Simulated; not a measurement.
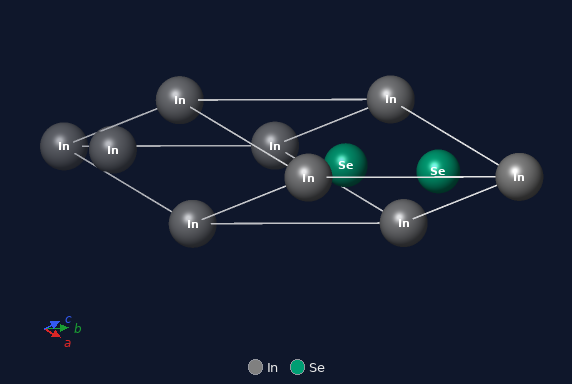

Spheres-only drawing of the structure, looking slightly off an axis. The simulation cell is outlined; an atom on or near a face, edge or corner is repeated at each equivalent position.

The calculation's input:
```yaml
crystal:
  lattice:
    - [2.0218394263, 1.167309537, 8.7016546862]
    - [-2.0218394263, 1.167309537, 8.7016546862]
    - [0.0, -2.334619074, 8.7016546862]
  atoms:
    - { symbol: In, position: [0.0024918767, 0.0024918767, 0.0024918767] }
    - { symbol: In, position: [0.1096888656, 0.1096888656, 0.1096888656] }
    - { symbol: Se, position: [0.6209374285, 0.6209374285, 0.6209374285] }
    - { symbol: Se, position: [0.8245818291, 0.8245818291, 0.8245818291] }
basis:
  ecutwfc: 500
  ecutrho_ratio: 4
kpoints:
  mp_grid: { grid: [10, 10, 10] }
  band_path:
    path:
      - [[0.0, 0.0, 0.0], [-0.5, -0.5, -0.5], [-0.5, -0.17866379, -0.82133621]]
      - [[-0.17866379, 0.17866379, -0.5], [0.0, 0.0, -0.5], [0.0, 0.0, 0.0], [0.0, 0.33933189, -0.33933189]]
      - [[-0.33933189, 0.0, -0.66066811], [-0.5, 0.0, -0.5], [0.0, 0.0, 0.0]]
    npoints: 14
hamiltonian:
  xc: r2scan
scf:
  occupations: { method: gaussian, width: 0.05 }
  n_extra_bands: 17
output:
  forces: true
  stress: true
  eigenvalues: true
  populations: true
  dos: { projected: true, de: 0.02, nscf_kmesh: { grid: [15, 15, 15] } }
  bader: true
  write_density: true
  write_potential: true
  elf: true
  volumetric_format: npy
```
Run as:
```sh
dft run input.yaml --threads 4 --pin off --max-ram 7168MiB --backend cpu --events-out ev --progress --plain --runs-dir out
```

Electronic-structure method: unnamed code, DFT r2SCAN, scalar-relativistic, plane waves, PAW. Parameters: wavefunction cutoff 500 eV, 10×10×10 k-mesh, Gaussian smearing of 0.05 eV, no spin polarisation.

Q: List the Bader charges.

A: In +0.77 e; Se -0.77 e.

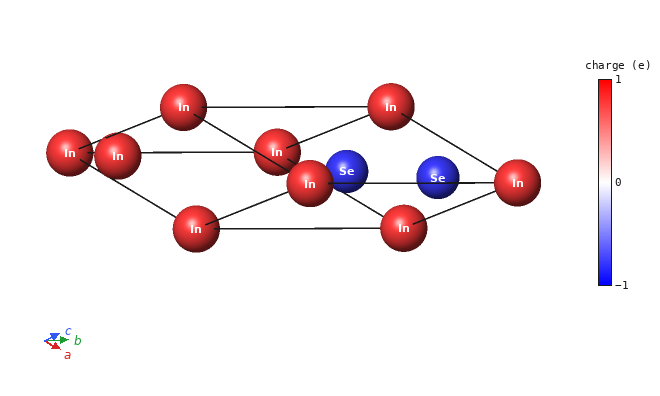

The atoms coloured by those charges.

Starting structure: an entry, possibly a prediction, of the Crystallography Open Database. Earlier steps of the study, as a rule a relaxation of our own, may have changed the cell and positions, so they can lie some per cent off the listed ones. The program was used for an electronic-structure calculation on it.

The r2SCAN single point behind this (4 atoms in its input) took 2.2 min on 4 threads of Arm Neoverse V2, with a peak memory of 1.8 GiB. The host was shared, so the time is rough. The program was a development build.
